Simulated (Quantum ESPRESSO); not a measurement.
Projected density-of-states run of Ni (part 1 of 2)

The run: projected density-of-states run of Ni (Fm-3m, 1 atom in the cell). Method and program: Kohn-Sham DFT of a periodic cell, PBEsol, GBRV 1.5 PBEsol, spin-polarised (Quantum ESPRESSO 7.5).

The structure derives from a Materials Project entry.

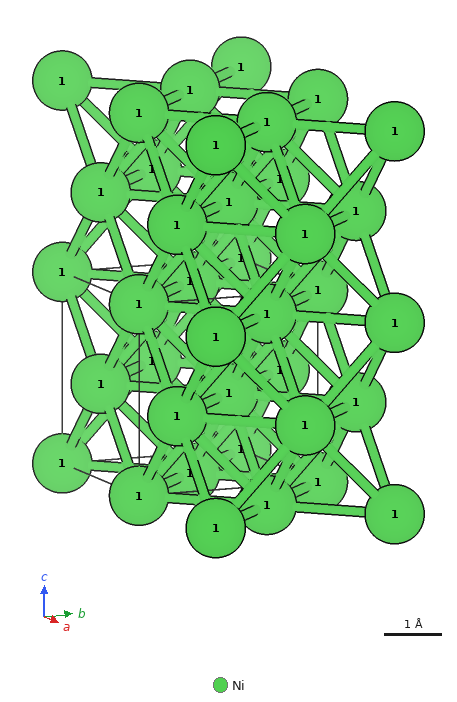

The input geometry (ball-and-stick view of the cell 4 times as large as that of the calculation, set on its symmetry axes, repeated 2 × 1 × 2, seen slightly off an axis; atoms are numbered from 1 in the order of the input). An atom can appear more than once, as a periodic image.

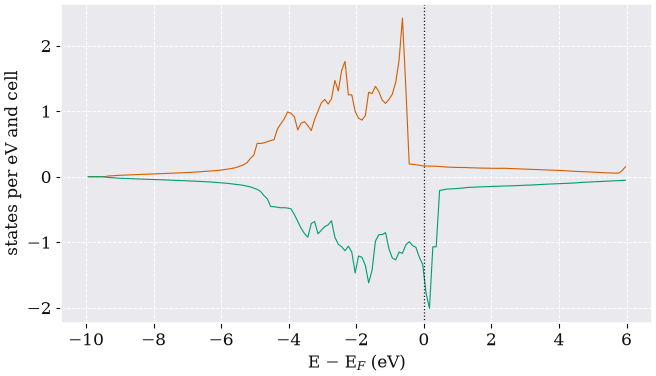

Density of states from the levels on the mesh of the run, whose fine structure reflects that mesh, with energies from the Fermi level of the run (spin down drawn downwards). At the top of the window the curve may fall because the computed bands end.

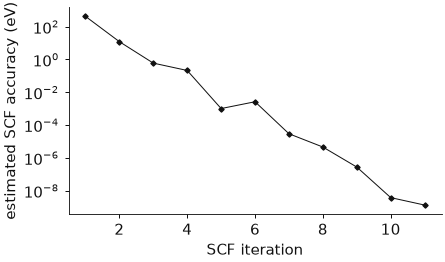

Convergence of the self-consistent field: estimated SCF accuracy against the iteration. The field takes 11 iterations in all.

The input and output of the run follow.

## Input file
```
&CONTROL
  calculation = 'scf'
  prefix = 'pwscf'
  outdir = './tmp'
  pseudo_dir = './pseudo'
  tprnfor = .true.
  tstress = .true.
  disk_io = 'low'
/
&SYSTEM
  ibrav = 0
  nat = 1
  ntyp = 1
  ecutwfc = 45
  ecutrho = 360
  nbnd = 18
  occupations = 'smearing'
  smearing = 'fd'
  degauss = 0.00367493
  nspin = 2
  starting_magnetization(1) = 0.0556
/
&ELECTRONS
  conv_thr = 2d-10
  electron_maxstep = 120
  mixing_beta = 0.3
/
ATOMIC_SPECIES
Ni    58.6934 ni_pbesol_v1.4.uspp.F.UPF
CELL_PARAMETERS angstrom
   0.0000000000    1.7375729330    1.7375729330
   1.7375729330    0.0000000000    1.7375729330
   1.7375729330    1.7375729330    0.0000000000
ATOMIC_POSITIONS crystal
Ni     0.0000000000    0.0000000000    0.0000000000
K_POINTS automatic
11 11 11 0 0 0
```

## File pp_density.in
```
&INPUTPP
  prefix = 'pwscf'
  outdir = './tmp'
  filplot = 'density.dat'
  plot_num = 0
/
&PLOT
  nfile = 1
  filepp(1) = 'density.dat'
  iflag = 3
  output_format = 6
  fileout = 'density.cube'
/
```

## File pp_potential.in
```
&INPUTPP
  prefix = 'pwscf'
  outdir = './tmp'
  filplot = 'potential.dat'
  plot_num = 11
/
&PLOT
  nfile = 1
  filepp(1) = 'potential.dat'
  iflag = 3
  output_format = 6
  fileout = 'potential.cube'
/
```

## File pp_spin.in
```
&INPUTPP
  prefix = 'pwscf'
  outdir = './tmp'
  filplot = 'spin.dat'
  plot_num = 6
/
&PLOT
  nfile = 1
  filepp(1) = 'spin.dat'
  iflag = 3
  output_format = 6
  fileout = 'spin.cube'
/
```

## File nscf.in
```
&CONTROL
  calculation = 'nscf'
  prefix = 'pwscf'
  outdir = './tmp'
  pseudo_dir = './pseudo'
  disk_io = 'low'
/
&SYSTEM
  ibrav = 0
  nat = 1
  ntyp = 1
  ecutwfc = 45
  ecutrho = 360
  nbnd = 18
  occupations = 'tetrahedra_opt'
  nspin = 2
  starting_magnetization(1) = 0.0556
/
&ELECTRONS
  conv_thr = 1d-08
  electron_maxstep = 120
  mixing_beta = 0.3
  startingwfc = 'random'
/
ATOMIC_SPECIES
Ni    58.6934 ni_pbesol_v1.4.uspp.F.UPF
CELL_PARAMETERS angstrom
   0.0000000000    1.7375729330    1.7375729330
   1.7375729330    0.0000000000    1.7375729330
   1.7375729330    1.7375729330    0.0000000000
ATOMIC_POSITIONS crystal
Ni     0.0000000000    0.0000000000    0.0000000000
K_POINTS automatic
17 17 17 0 0 0
```

## File projwfc.in
```
&PROJWFC
  prefix = 'pwscf'
  outdir = './tmp'
  filpdos = 'p'
  Emin = 4
  Emax = 29
  DeltaE = 0.05
/
```

Launch command:
```bash
OMP_NUM_THREADS=1 mpirun -n 2 pw.x -nk 2 -in pw.in > pw.out
OMP_NUM_THREADS=1 mpirun -n 1 pp.x -in pp_density.in > pp_density.out
OMP_NUM_THREADS=1 mpirun -n 1 pp.x -in pp_potential.in > pp_potential.out
OMP_NUM_THREADS=1 mpirun -n 1 pp.x -in pp_spin.in > pp_spin.out
OMP_NUM_THREADS=1 mpirun -n 2 pw.x -nk 2 -in nscf.in > nscf.out
OMP_NUM_THREADS=1 mpirun -n 1 projwfc.x -in projwfc.in > projwfc.out
```

## Log
```
This program is part of the open-source Quantum ESPRESSO suite
     for quantum simulation of materials; please cite
         "P. Giannozzi et al., J. Phys.:Condens. Matter 21 395502 (2009);
         "P. Giannozzi et al., J. Phys.:Condens. Matter 29 465901 (2017);
         "P. Giannozzi et al., J. Chem. Phys. 152 154105 (2020);
          URL
     in publications or presentations arising from this work. More details at

     Message from routine setup:
     using ibrav=0 with symmetry is DISCOURAGED, use correct ibrav instead

     K-points division:     npool     =       2
     Subspace diagonalization in iterative solution of the eigenvalue problem:
     a serial algorithm will be used

     G-vector sticks info
     --------------------
     sticks:   dense  smooth     PW     G-vecs:    dense   smooth      PW
     Sum         535     265     91                 8099     2891     609

     Using Slab Decomposition

     bravais-lattice index     =            0
     lattice parameter (alat)  =       4.6436  a.u.
     unit-cell volume          =      70.8037 (a.u.)^3
     number of atoms/cell      =            1
     number of atomic types    =            1
     number of electrons       =        18.00
     number of Kohn-Sham states=           18
     kinetic-energy cutoff     =      45.0000  Ry
     charge density cutoff     =     360.0000  Ry
     scf convergence threshold =      2.0E-10
     mixing beta               =       0.3000
     number of iterations used =            8  plain     mixing
     Exchange-correlation= SLA  PW   PSX  PSC
                           (   1   4  10   8   0   0   0)

     celldm(1)=   4.643623  celldm(2)=   0.000000  celldm(3)=   0.000000
     celldm(4)=   0.000000  celldm(5)=   0.000000  celldm(6)=   0.000000

     crystal axes: (cart. coord. in units of alat)
               a(1) = (   0.000000   0.707107   0.707107 )
               a(2) = (   0.707107   0.000000   0.707107 )
               a(3) = (   0.707107   0.707107   0.000000 )

     reciprocal axes: (cart. coord. in units 2 pi/alat)
               b(1) = ( -0.707107  0.707107  0.707107 )
               b(2) = (  0.707107 -0.707107  0.707107 )
               b(3) = (  0.707107  0.707107 -0.707107 )

     PseudoPot. # 1 for Ni read from file:
     ni_pbesol_v1.4.uspp.F.UPF
     Pseudo is Ultrasoft + core correction, Zval = 18.0
     Generated by new atomic code, or converted to UPF format
     Using radial grid of  865 points,  6 beta functions with:
                l(1) =   0
                l(2) =   0
                l(3) =   1
                l(4) =   1
                l(5) =   2
                l(6) =   2
     Q(r) pseudized with 10 coefficients,  rinner =    0.980   0.980   0.980
                                                       0.980   0.980

     atomic species   valence    mass     pseudopotential
     Ni               18.00    58.69340     Ni( 1.00)

     Starting magnetic structure
     atomic species   magnetization
     Ni              0.056

     48 Sym. Ops., with inversion, found

   Cartesian axes

     site n.     atom                  positions (alat units)
         1        Ni     tau(   1) = (   0.0000000   0.0000000   0.0000000  )

     number of k points=    56  Fermi-Dirac smearing, width (Ry)=  0.0037
                       cart. coord. in units 2pi/alat
        k(    1) = (   0.0000000   0.0000000   0.0000000), wk =   0.0007513
        k(    2) = (   0.0642824   0.0642824  -0.0642824), wk =   0.0060105
        k(    3) = (   0.1285649   0.1285649  -0.1285649), wk =   0.0060105
        k(    4) = (   0.1928473   0.1928473  -0.1928473), wk =   0.0060105
        k(    5) = (   0.2571297   0.2571297  -0.2571297), wk =   0.0060105
        k(    6) = (   0.3214122   0.3214122  -0.3214122), wk =   0.0060105
        k(    7) = (   0.1285649   0.0000000  -0.0000000), wk =   0.0045079
        k(    8) = (   0.1928473   0.0642824  -0.0642824), wk =   0.0180316
        k(    9) = (   0.2571297   0.1285649  -0.1285649), wk =   0.0180316
        k(   10) = (   0.3214122   0.1928473  -0.1928473), wk =   0.0180316
        k(   11) = (   0.3856946   0.2571297  -0.2571297), wk =   0.0180316
        k(   12) = (  -0.2571297  -0.3856946   0.3856946), wk =   0.0180316
        k(   13) = (  -0.1928473  -0.3214122   0.3214122), wk =   0.0180316
        k(   14) = (  -0.1285649  -0.2571297   0.2571297), wk =   0.0180316
        k(   15) = (  -0.0642824  -0.1928473   0.1928473), wk =   0.0180316
        k(   16) = (  -0.0000000  -0.1285649   0.1285649), wk =   0.0090158
        k(   17) = (   0.2571297   0.0000000  -0.0000000), wk =   0.0045079
        k(   18) = (   0.3214122   0.0642824  -0.0642824), wk =   0.0180316
        k(   19) = (   0.3856946   0.1285649  -0.1285649), wk =   0.0180316
        k(   20) = (   0.4499770   0.1928473  -0.1928473), wk =   0.0180316
        k(   21) = (  -0.1928473  -0.4499770   0.4499770), wk =   0.0180316
        k(   22) = (  -0.1285649  -0.3856946   0.3856946), wk =   0.0180316
        k(   23) = (  -0.0642824  -0.3214122   0.3214122), wk =   0.0180316
        k(   24) = (   0.0000000  -0.2571297   0.2571297), wk =   0.0090158
        k(   25) = (   0.3856946   0.0000000  -0.0000000), wk =   0.0045079
        k(   26) = (   0.4499770   0.0642824  -0.0642824), wk =   0.0180316
        k(   27) = (   0.5142595   0.1285649  -0.1285649), wk =   0.0180316
        k(   28) = (  -0.1285649  -0.5142595   0.5142595), wk =   0.0180316
        k(   29) = (  -0.0642824  -0.4499770   0.4499770), wk =   0.0180316
        k(   30) = (  -0.0000000  -0.3856946   0.3856946), wk =   0.0090158
        k(   31) = (   0.5142595   0.0000000  -0.0000000), wk =   0.0045079
        k(   32) = (   0.5785419   0.0642824  -0.0642824), wk =   0.0180316
        k(   33) = (  -0.0642824  -0.5785419   0.5785419), wk =   0.0180316
        k(   34) = (  -0.0000000  -0.5142595   0.5142595), wk =   0.0090158
        k(   35) = (   0.6428243  -0.0000000   0.0000000), wk =   0.0045079
        k(   36) = (  -0.0000000  -0.6428243   0.6428243), wk =   0.0090158
        k(   37) = (   0.2571297   0.1285649   0.0000000), wk =   0.0180316
        k(   38) = (   0.3214122   0.1928473  -0.0642824), wk =   0.0360631
        k(   39) = (   0.3856946   0.2571297  -0.1285649), wk =   0.0360631
        k(   40) = (  -0.2571297  -0.3856946   0.5142595), wk =   0.0360631
        k(   41) = (   0.3856946   0.1285649  -0.0000000), wk =   0.0180316
        k(   42) = (   0.4499770   0.1928473  -0.0642824), wk =   0.0360631
        k(   43) = (  -0.1928473  -0.4499770   0.5785419), wk =   0.0360631
        k(   44) = (  -0.1285649  -0.3856946   0.5142595), wk =   0.0360631
        k(   45) = (  -0.0642824  -0.3214122   0.4499770), wk =   0.0360631
        k(   46) = (   0.0000000  -0.2571297   0.3856946), wk =   0.0180316
        k(   47) = (   0.5142595   0.1285649   0.0000000), wk =   0.0180316
        k(   48) = (  -0.1285649  -0.5142595   0.6428243), wk =   0.0360631
        k(   49) = (  -0.0642824  -0.4499770   0.5785419), wk =   0.0360631
        k(   50) = (   0.0000000  -0.3856946   0.5142595), wk =   0.0180316
        k(   51) = (  -0.0642824  -0.5785419   0.7071068), wk =   0.0180316
        k(   52) = (  -0.0000000  -0.5142595   0.6428243), wk =   0.0180316
        k(   53) = (  -0.1928473  -0.4499770   0.7071068), wk =   0.0180316
        k(   54) = (  -0.1285649  -0.3856946   0.6428243), wk =   0.0360631
        k(   55) = (  -0.0642824  -0.4499770   0.7071068), wk =   0.0180316
        k(   56) = (   0.0000000  -0.3856946   0.6428243), wk =   0.0180316

     Dense  grid:     8099 G-vectors     FFT dimensions: (  30,  30,  30)

     Smooth grid:     2891 G-vectors     FFT dimensions: (  20,  20,  20)

     Check: negative core charge=   -0.000008
     Generating pointlists ...
     new r_m :   0.4125 (alat units)  1.9155 (a.u.) for type    1

     Initial potential from superposition of free atoms

     starting charge      16.0000, renormalised to      18.0000
     Starting wfcs are   13 randomized atomic wfcs +    5 random wfcs

     Self-consistent Calculation

     iteration #  1     ecut=    45.00 Ry     beta= 0.30
     Davidson diagonalization with overlap
     ethr =  1.00E-02,  avg # of iterations =  5.4

     total energy              =    -336.97605546 Ry
     estimated scf accuracy    <      30.73986037 Ry

     total magnetization       =     0.26 Bohr mag/cell
     absolute magnetization    =     0.27 Bohr mag/cell

     iteration #  2     ecut=    45.00 Ry     beta= 0.30
     Davidson diagonalization with overlap
     ethr =  1.00E-02,  avg # of iterations =  2.5

     total energy              =    -342.90343796 Ry
     estimated scf accuracy    <       0.90017728 Ry

     total magnetization       =     0.49 Bohr mag/cell
     absolute magnetization    =     0.54 Bohr mag/cell

     iteration #  3     ecut=    45.00 Ry     beta= 0.30
     Davidson diagonalization with overlap
     ethr =  5.00E-03,  avg # of iterations =  1.2

     total energy              =    -343.07654553 Ry
     estimated scf accuracy    <       0.04341406 Ry

     total magnetization       =     0.63 Bohr mag/cell
     absolute magnetization    =     0.70 Bohr mag/cell

     iteration #  4     ecut=    45.00 Ry     beta= 0.30
     Davidson diagonalization with overlap
     ethr =  2.41E-04,  avg # of iterations =  2.2

     total energy              =    -343.08585122 Ry
     estimated scf accuracy    <       0.01536862 Ry

     total magnetization       =     0.58 Bohr mag/cell
     absolute magnetization    =     0.66 Bohr mag/cell

     iteration #  5     ecut=    45.00 Ry     beta= 0.30
     Davidson diagonalization with overlap
     ethr =  8.54E-05,  avg # of iterations =  1.6
```

The Quantum ESPRESSO run behind this took 18 s of wall time on 2 MPI ranks of Arm Neoverse V2. The host was shared, so the time is rough.
